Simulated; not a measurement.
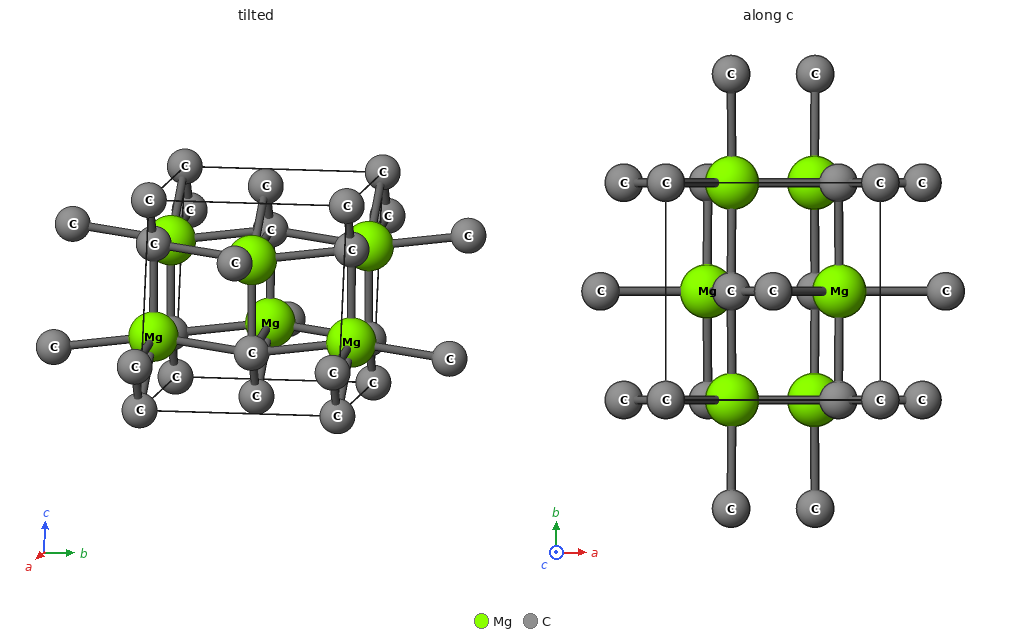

A ball-and-stick rendering, viewed slightly off an axis and along the c axis. The conventional unit cell is outlined; an atom on or near a face, edge or corner is repeated at each equivalent position. Some atoms of the next cells are drawn as well.

Mg₂C₃, space group C2/m (No. 12), a = 4.77 Å, b = 4.68 Å, c = 4.92 Å, α = 90.00°, β = 104.58°, γ = 90.00°.

Electronic-structure method: DFT r2SCAN, scalar-relativistic, plane waves, PAW. Parameters: wavefunction cutoff 500 eV, k-points about 0.24 Å⁻¹ apart, Gaussian smearing of 0.05 eV, no spin polarisation.

Does it come out as a metal, or with a gap?

Answer. A semiconductor at this level, with a gap of 1.98 eV on the k-mesh (the true edges may lie between mesh points, so the gap can be somewhat smaller).

State the hydrostatic pressure.

Answer. The computed pressure is 5.0 GPa (compressed: it would expand). The stress isn't hydrostatic: its largest component is 11.3 GPa in size.

The cell started as a structure as deposited in the Crystallography Open Database. The cell was then strained or its atoms displaced on purpose. The program was used for an electronic-structure calculation on it.

At this level of theory the cell isn't at rest (compressed, at 5 GPa and force components up to 0.8 eV/Å), so its distances can differ from those at equilibrium, the more so the softer the solid.

Cost: the r2SCAN single point behind this (5 atoms in its input) took 12 s on one thread of Arm Neoverse V2, with a peak memory of 0.48 GiB. Command: `dft run input.yaml --threads 1 --pin off --max-ram 2560MiB --backend cpu --events-out ev --progress --plain --runs-dir out`. The host was shared with other jobs. The program was a development build.
